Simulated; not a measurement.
System: substitution (removed O, added F) in SnO.

Starting cell:
```yaml
crystal:
  lattice:
    - [3.86830, 0.00000, 0.00000]
    - [0.00000, 3.86830, 0.00000]
    - [0.00000, 0.00000, 5.06620]
  atoms:
    - { symbol: Sn, position: [0.00000, 0.50000, 0.22880] }
    - { symbol: Sn, position: [0.50000, 0.00000, 0.77120] }
    - { symbol: O, position: [0.50000, 0.50000, 0.00000] }
    - { symbol: O, position: [0.00000, 0.00000, 0.00000] }
```

Method: charge states of a point defect in a periodic supercell, each relaxed, energies over the elements' standard states with the Fermi level at the host's valence band top, point-charge and potential alignment terms added, no band filling term, levels over that top; plane waves with PAW datasets; energies extrapolated to zero smearing. Level: PBE, allowed.

```csv
setting,value
host atoms in supercell,32
wave cutoff,420 eV
k mesh,3×3×3
occupations,Gaussian
smearing width,0.02 eV
k shift,"(0, 0, 0) (mesh steps)"
start displacement,0 Å
defect kind,substitution
removed element,O
added element,F
defect place,"(0.5, 0.5, 0) (fraction of the host cell vector)"
host gap,0.494 eV
static dielectric xx yy zz,"(22.13, 22.13, 11.77)"
```

What does the calculation give for the formation energy of each charge state against the Fermi level?

Charge +1 is the lowest at every Fermi level in the gap, so no transition level lies inside it. The lowest state is +1 at the valence band top, +1 at mid-gap and +1 at the conduction band bottom, 0.49 eV higher. With the Fermi level at mid-gap the formation energy is −0.4 eV against the elements' standard states.

```csv
charge,formation energy with the Fermi level at the valence band top (eV)
+1,-0.65
0,0.14
-1,1.24
```

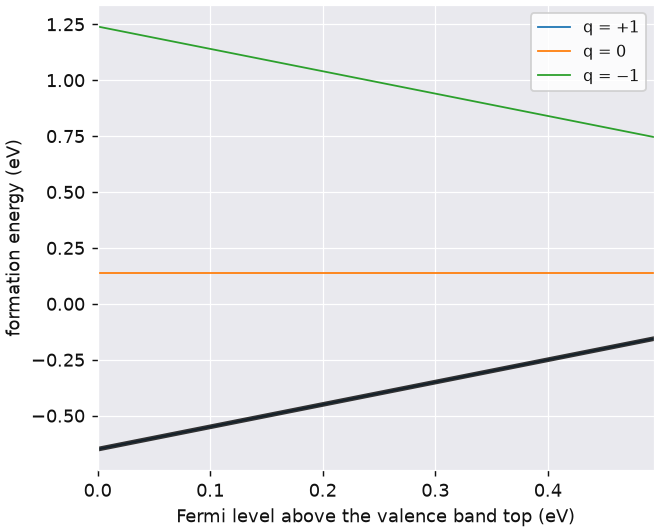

The thick line follows the lowest charge state; the axis spans the host's computed gap.

Limits of the calculation: a crossing between the sampled k points may be missed; charged cell in a neutralising background; coarse k mesh; narrow smearing for a metal; odd k mesh can miss points on the zone edge; potential alignment in doubt; small supercell; starting moments lost; symmetry that the supercell leaves at the site kept.

Wall time of the runs with 32 atoms in the input: PBE single point, 25 s on 4 threads of Intel Xeon at 2.5 GHz (Skylake/Cascade Lake); PBE relaxation (3 runs), 2.1 to 7.4 min each on 4 threads of Arm Neoverse V1. Launch command: `dft run input.yaml --threads 4 --pin off --max-ram 10240MiB --backend cpu --events-out ev --progress --plain --runs-dir out`. The times give a sense of scale, and aren't a controlled comparison. The machines were shared, so the times are rough. The program was a development build.
